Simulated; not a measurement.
Run report: AlN, geometry relaxation (part 2 of 3)

AlN (slab, 48 atoms in the cell); DFT PBE+D3(BJ), scalar-relativistic, plane waves, PAW, no spin polarisation; cutoff 420 eV, 3×2×1 k-mesh, Gaussian smearing of 0.05 eV. The structure derives from an entry of the Crystallography Open Database. The input holds or restrains some coordinates. It belongs to a series of runs on one base structure; here: clean slab, lower planes held.

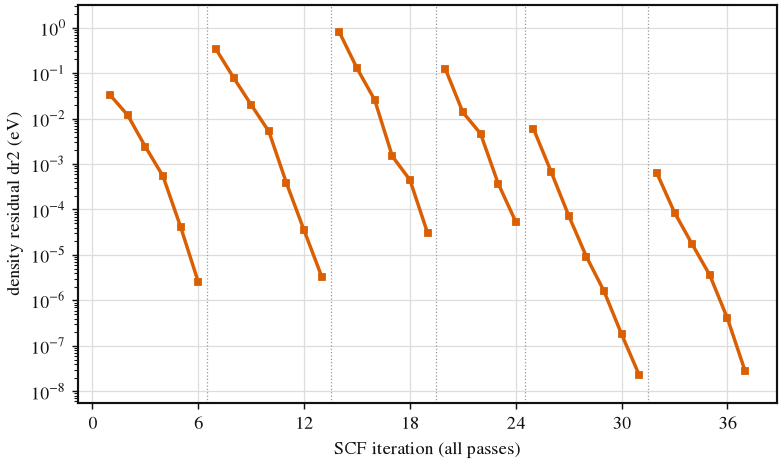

Convergence of the self-consistent field: density residual dr2 against the SCF iteration. The dotted lines part the SCF passes of the relaxation: geometry steps, rejected trials and re-solves on a re-selected basis. The 6 passes take 5 to 7 iterations each, 37 in all.

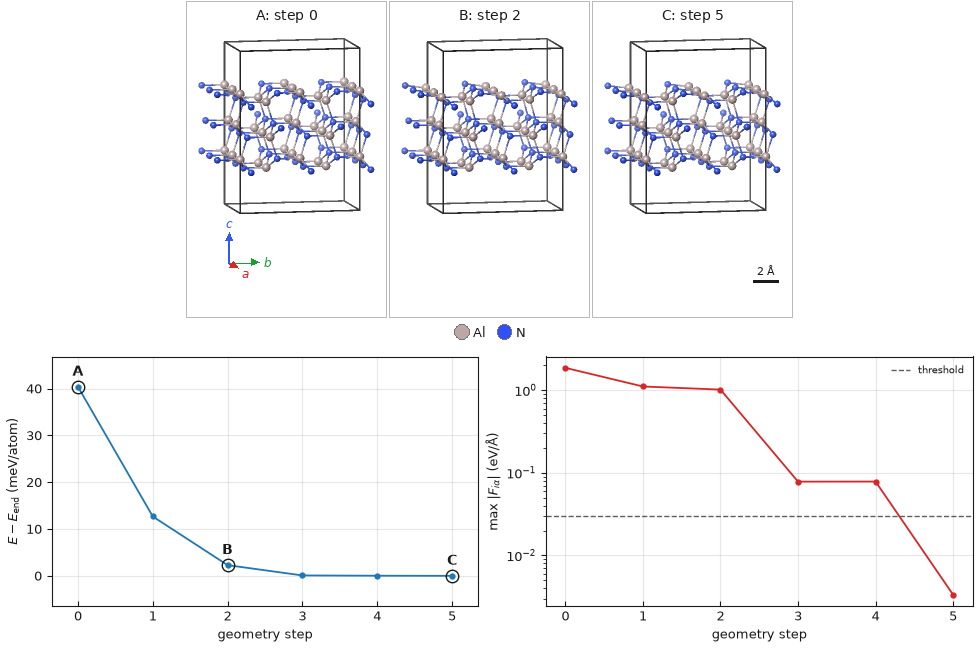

Frames of the restrained relaxation (ball-and-stick view of the cell of the calculation, with the vacuum cut short (origin shifted), with bonded neighbours outside it, seen slightly off an axis) above the curves, on which the letters mark them (the first geometry is step 0 here and step 1 in the log).

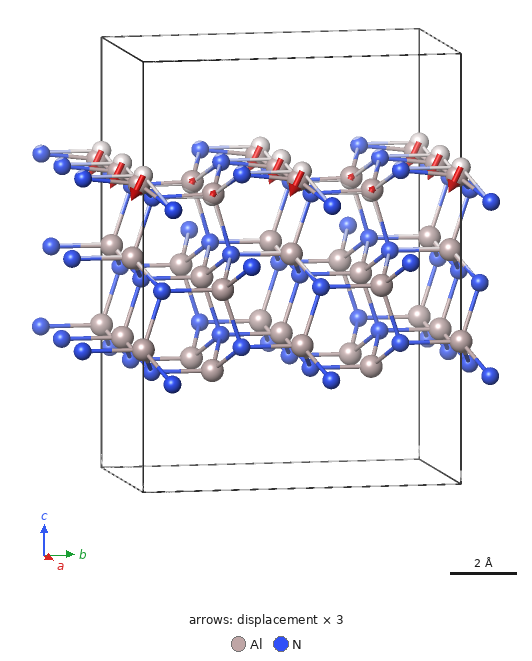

Start (faint) and end (solid) with the displacements as red arrows, magnified 3 times (ball-and-stick view of the cell of the calculation, with the vacuum cut short (origin shifted), with bonded neighbours outside it, seen slightly off an axis). The energy falls by 40.4 meV per atom in 5 geometry steps. The largest force component left free by the constraints goes from 1.9 to 0.0033 eV/Å. The largest moves, 0.29 Å, are those of Al41, Al42, Al43 and Al44. Largest moves by element: Al 0.29 Å, N 0.05 Å. The lattice vectors keep their values. Among the contacts that change: Al41–N45 1.901 → 1.770 Å, N29–Al33 1.889 → 1.969 Å, Al25–N37 1.889 → 1.949 Å, Al33–N45 1.889 → 1.834 Å. Among the angles that change: Al25–N37–Al41 110.8° → 101.3°, N37–Al43–N47 108.1° → 116.4°, N46–Al34–N48 110.8° → 116.0°. (Atoms are counted from 1 in the order of the input.)

```
WARN: The output density's exchange-correlation potential varies sharply where the density is thin. Do not read a vacuum level from v_tot or v_xc, or from such a field of the output density. On a cell that repeats whose density bears no net charge and no dipole along the vacuum's axis use v_es (v_loc + v_h of the components); under efield.dipole_correction with no amplitude use v_es + v_field, which holds any external_charges[].barrier, or the levels of the report's work_function block, which leave it out; under a non-zero efield.amplitude the vacuum is tilted and has no level; on a cell that repeats and bears such a dipole with no correction it is tilted too, and efield.dipole_correction with no amplitude gives each side of its ramp a level where efield: is served; in a cell that repeats whose density bears a net charge (total_charge, or a fill off its count) it is curved and has none; of a slab under crystal.periodic whose density bears no net charge use v_es, which has a level on each side, short of where the two are joined; of another it falls or rises all the way out and has none; of a slab beside external_charges read slab_vacuum_level instead, which it has where they leave it neutral. The grid or the basis barely resolves most such structure, and the values can differ between equally converged runs; as a rule a tighter scf.convergence.dr2_threshold does not remove it. Where the density itself ripples (under the LDA too) a higher basis.ecutwfc lessens it. The files hold the spikes' plane waves up to the density's cutoff. Files: v_tot_of_output_density and the like, and their columns of v_z.tsv (output.write_potential); v_xc_of_output_density and the like, and their columns of v_comp_z.tsv (output.write_potential_components). Measured: with its Gaussian average of σ = 0.25 Å subtracted twice, the exchange-correlation potential is over 0.1 eV at 96 of the grid points where the equally averaged density (valence and model cores) is under 1e-3 e/Å³, and 0.215 eV at the most among them, at an averaged density of 6.1e-7 e/Å³. The input density's (outcome.potential() and, of a run that writes arrays, v_tot and v_xc) is over 0.1 eV, so measured, at 68 points of its own thin density, 0.196 eV at the most. See output.write_potential in the manual, Limitations
SCF converged after 6 iterations
Free energy (F): -22173.016762 eV
Harris-Foulkes:  -22173.016762 eV  (|F-HF|=1.14e-8)
Internal energy: -22173.016762 eV  (E = F + TS)
E sigma→0 (E₀):  -22173.016762 eV
Fermi energy:    0.284145 eV
Dipole field:    D = -0.017207 V/Å  (p = -0.131216 e·Å, saw-weighted, corrected)
Work function:   Φ+ = 4.5850 eV   Φ− = 4.2015 eV
Levels:          The Fermi level and band energies are counted from a zero that moves with the ramp; work functions are not
--- Per-component energies (eV) ---
  E_band       = -1152.730272
  E_kinetic    = 3788.244760
  E_local      = -89504.627302  (includes V_loc(G=0)·N_el)
  E_nonlocal   = 1335.433335
  E_hartree    = 43176.081725
  E_xc         = -2427.674771
  E_vxc        = -2568.417602  (∫ρ·V_xc dr)
  E_paw        = -14281.169508  (= ΣΔE_a)
  E_vpaw       = -555.466208  (= ΣTr[D̂ρ^β])
  E_aug_tail   = 0.002299  (compensation charges beyond the density's cutoff)
  E_efield     = 0.001129  (sawtooth field / dipole correction)
  E_vefield    = -0.071992  (∫n·V_field dr)
  E_ewald      = 35750.349910
  E_disp       = -9.658339  (pairwise vdW)
  E_smearing   = -0.000000  (= −TS)
  E_closure    = 0.000000  (closes the sum)
  Σ components = -22173.016762   (vs F -22173.016762, Δ=0.00e0)
--- Forces (eV/Å), atoms counted from 1 ---
  atom   1  Al     0.00000000    -1.81051851     1.87872134
  atom   2  Al     0.00000000    -1.81051851     1.87872134
  atom   3  Al     0.00000000    -1.81051851     1.87872134
  atom   4  Al     0.00000000    -1.81051851     1.87872134
  atom   5  N      0.00000000     0.79979468     0.35103723
  atom   6  N      0.00000000     0.79979468     0.35103723
  atom   7  N      0.00000000     0.79979468     0.35103723
  atom   8  N      0.00000000     0.79979468     0.35103723
  atom   9  Al    -0.00000000     1.01526388    -1.72075104
  atom  10  Al    -0.00000000     1.01526388    -1.72075104
  atom  11  Al    -0.00000000     1.01526388    -1.72075104
  atom  12  Al    -0.00000000     1.01526388    -1.72075104
  atom  13  N     -0.00000000     0.31966877    -1.31439580
  atom  14  N     -0.00000000     0.31966877    -1.31439580
  atom  15  N     -0.00000000     0.31966877    -1.31439580
  atom  16  N     -0.00000000     0.31966877    -1.31439580
  atom  17  Al     0.00000000    -0.31989654     0.36082849
  atom  18  Al     0.00000000    -0.31989654     0.36082849
  atom  19  Al     0.00000000    -0.31989654     0.36082849
  atom  20  Al     0.00000000    -0.31989654     0.36082849
  atom  21  N      0.00000000    -0.00477283     0.44958790
  atom  22  N      0.00000000    -0.00477283     0.44958790
  atom  23  N      0.00000000    -0.00477283     0.44958790
  atom  24  N      0.00000000    -0.00477283     0.44958790
  atom  25  Al     0.00000000     0.00011046     0.00334146
  atom  26  Al     0.00000000     0.00011046     0.00334146
  atom  27  Al     0.00000000     0.00011046     0.00334146
  atom  28  Al     0.00000000     0.00011046     0.00334146
  atom  29  N     -0.00000000     0.00112989    -0.00269619
  atom  30  N     -0.00000000     0.00112989    -0.00269619
  atom  31  N     -0.00000000     0.00112989    -0.00269619
  atom  32  N     -0.00000000     0.00112989    -0.00269619
  atom  33  Al    -0.00000000    -0.00251570    -0.00083430
  atom  34  Al    -0.00000000    -0.00251570    -0.00083430
  atom  35  Al    -0.00000000    -0.00251570    -0.00083430
  atom  36  Al    -0.00000000    -0.00251570    -0.00083430
  atom  37  N     -0.00000000    -0.00089434    -0.00061111
  atom  38  N     -0.00000000    -0.00089434    -0.00061111
  atom  39  N     -0.00000000    -0.00089434    -0.00061111
  atom  40  N     -0.00000000    -0.00089434    -0.00061111
  atom  41  Al    -0.00000000    -0.00056626    -0.00086708
  atom  42  Al    -0.00000000    -0.00056626    -0.00086708
  atom  43  Al    -0.00000000    -0.00056626    -0.00086708
  atom  44  Al    -0.00000000    -0.00056626    -0.00086708
  atom  45  N     -0.00000000     0.00325776    -0.00332842
  atom  46  N     -0.00000000     0.00325776    -0.00332842
  atom  47  N     -0.00000000     0.00325776    -0.00332842
  atom  48  N     -0.00000000     0.00325776    -0.00332842
  max |Σ_I F_I| component: 2.45e-4 eV/Å
--- Band table (eV) ---
  k-point 0: bands = ["-16.0835", "-15.4306", "-15.4268", "-15.2878", "-14.6552", "-14.6143", "-14.5870", "-14.5698", "-14.5107", "-14.4316", "-14.3234", "-14.0119", "-13.8871", "-13.7796", "-13.7699", "-13.6239", "-13.4709", "-13.1408", "-13.0833", "-12.9267", "-12.8706", "-12.7199", "-12.4631", "-12.3957", "-6.7937", "-6.6537", "-6.5084", "-6.3997", "-6.3639", "-6.3059", "-6.1935", "-6.1739", "-6.1290", "-6.0651", "-5.8865", "-5.8459", "-5.5369", "-5.4101", "-5.4053", "-4.9302", "-4.8338", "-4.7954", "-4.6948", "-4.6751", "-4.6249", "-4.5545", "-4.2500", "-4.1981", "-4.0652", "-4.0464", "-4.0234", "-3.8313", "-3.7823", "-3.5820", "-3.1960", "-2.9983", "-2.9798", "-2.9475", "-2.9259", "-2.9191", "-2.8863", "-2.7912", "-2.7271", "-2.6819", "-2.6488", "-2.6199", "-2.6134", "-2.4166", "-2.3677", "-2.2534", "-2.2437", "-2.2248", "-2.1988", "-2.1980", "-2.1662", "-2.1013", "-2.0365", "-2.0017", "-1.9949", "-1.8798", "-1.7606", "-1.7466", "-1.6182", "-1.2866", "-1.2532", "-1.0792", "-1.0041", "-0.9712", "-0.9547", "-0.8487", "-0.7772", "-0.7699", "-0.6974", "-0.6407", "-0.5079", "-0.4632", "1.0315", "1.3111", "2.1983", "2.4819", "2.4901", "2.6653", "3.2853", "3.4329", "4.2473", "4.3158", "4.5441", "4.5655", "4.5893", "4.7360", "4.8128", "4.8548", "4.8912", "4.8967", "4.9495", "4.9640", "5.1382", "5.1742", "5.2773", "5.4878", "5.5542", "5.5615", "5.5705", "5.6187", "5.6940", "5.7468", "5.9713", "6.0474", "6.1124", "6.1722", "6.1942", "6.3097", "6.5998", "6.6215", "6.6677", "6.8831", "7.1126", "7.1335", "7.1799", "7.1948", "7.2813", "7.3197", "7.3755", "7.7845"]
  k-point 1: bands = ["-15.8716", "-15.8716", "-15.2976", "-15.2976", "-14.5410", "-14.5410", "-14.5323", "-14.5323", "-14.4831", "-14.4831", "-14.2259", "-14.2259", "-13.8672", "-13.8672", "-13.6870", "-13.6870", "-13.3209", "-13.3209", "-12.8992", "-12.8992", "-12.8874", "-12.8874", "-12.4301", "-12.4301", "-6.5156", "-6.5156", "-6.4254", "-6.4254", "-6.3671", "-6.3671", "-6.0327", "-6.0327", "-6.0111", "-6.0111", "-5.9748", "-5.9748", "-5.5959", "-5.5959", "-5.4362", "-5.4362", "-5.2721", "-5.2721", "-5.0821", "-5.0821", "-3.9878", "-3.9878", "-3.8417", "-3.8417", "-3.8047", "-3.8047", "-3.6173", "-3.6173", "-3.5522", "-3.5522", "-3.5074", "-3.5074", "-3.4740", "-3.4740", "-3.0781", "-3.0781", "-2.7153", "-2.7153", "-2.6233", "-2.6233", "-2.5343", "-2.5343", "-2.3249", "-2.3249", "-2.2704", "-2.2704", "-2.2532", "-2.2532", "-2.1971", "-2.1971", "-2.1077", "-2.1077", "-2.0884", "-2.0884", "-1.8107", "-1.8107", "-1.7958", "-1.7958", "-1.6812", "-1.6812", "-1.1654", "-1.1654", "-1.0658", "-1.0658", "-0.8511", "-0.8511", "-0.7705", "-0.7705", "-0.6000", "-0.6000", "-0.5820", "-0.5820", "1.3377", "1.3377", "2.3179", "2.3179", "2.5092", "2.5092", "3.1791", "3.1791", "4.2909", "4.2909", "4.4621", "4.4621", "4.6550", "4.6550", "4.7538", "4.7538", "4.8984", "4.8984", "4.9835", "4.9835", "5.1030", "5.1030", "5.1866", "5.1866", "5.6001", "5.6001", "5.8027", "5.8027", "5.8920", "5.8920", "5.9275", "5.9275", "5.9650", "5.9650", "6.3728", "6.3728", "6.6791", "6.6791", "7.0189", "7.0189", "7.0607", "7.0607", "7.3895", "7.3895", "7.4449", "7.4449", "7.7389", "7.7389"]
  k-point 2: bands = ["-15.8378", "-15.2283", "-15.2236", "-15.2005", "-15.0890", "-14.7546", "-14.7451", "-14.6187", "-14.4982", "-14.3992", "-14.3420", "-14.1680", "-14.0127", "-13.9700", "-13.7722", "-13.5931", "-13.3279", "-13.0611", "-13.0259", "-12.9501", "-12.9271", "-12.6452", "-12.5845", "-12.5127", "-6.4903", "-6.0652", "-6.0263", "-6.0154", "-5.9820", "-5.9170", "-5.9010", "-5.8627", "-5.8488", "-5.6542", "-5.5899", "-5.5708", "-5.3788", "-5.1788", "-5.1551", "-5.0594", "-4.9544", "-4.8874", "-4.8277", "-4.8073", "-4.5278", "-4.4694", "-4.4192", "-4.4186", "-4.3188", "-4.1848", "-4.1455", "-4.0461", "-4.0211", "-3.7050", "-3.6840", "-3.6500", "-3.6436", "-3.5432", "-3.4707", "-3.2331", "-2.9449", "-2.9108", "-2.9008", "-2.8621", "-2.7792", "-2.6905", "-2.4914", "-2.4872", "-2.4306", "-2.3632", "-2.2849", "-2.2619", "-2.1863", "-2.1304", "-2.1026", "-2.0698", "-1.9799", "-1.9504", "-1.8559", "-1.8482", "-1.8259", "-1.8117", "-1.7782", "-1.7281", "-1.7245", "-1.4363", "-1.3718", "-1.2995", "-0.8880", "-0.8761", "-0.8366", "-0.7821", "-0.7254", "-0.6264", "-0.6238", "-0.4959", "1.4626", "1.5370", "2.0668", "2.0889", "2.6192", "2.9054", "3.2666", "3.2793", "4.4076", "4.6456", "4.7268", "4.7533", "4.9189", "5.0264", "5.2088", "5.2513", "5.2599", "5.3202", "5.3782", "5.3903", "5.5893", "5.6399", "5.7613", "5.8960", "5.9250", "5.9500", "6.0071", "6.0219", "6.1243", "6.1760", "6.2422", "6.3557", "6.4651", "6.5147", "6.5915", "6.6830", "6.8281", "6.8589", "6.9395", "6.9811", "7.0863", "7.1712", "7.1929", "7.3104", "7.4311", "7.4622", "7.4912", "7.5239"]
```

A run of the PBE+D3(BJ) relaxation behind this (48 atoms in its input) took 82 s of wall time on 4 threads of Intel Xeon 6975P-C (Granite Rapids), with a peak memory of 3 GiB. The command was `dft run input.yaml --threads 4 --pin off --max-ram 10240MiB --backend cpu --events-out ev --progress --plain --runs-dir out`. The host was shared with other jobs. The program was a development build.
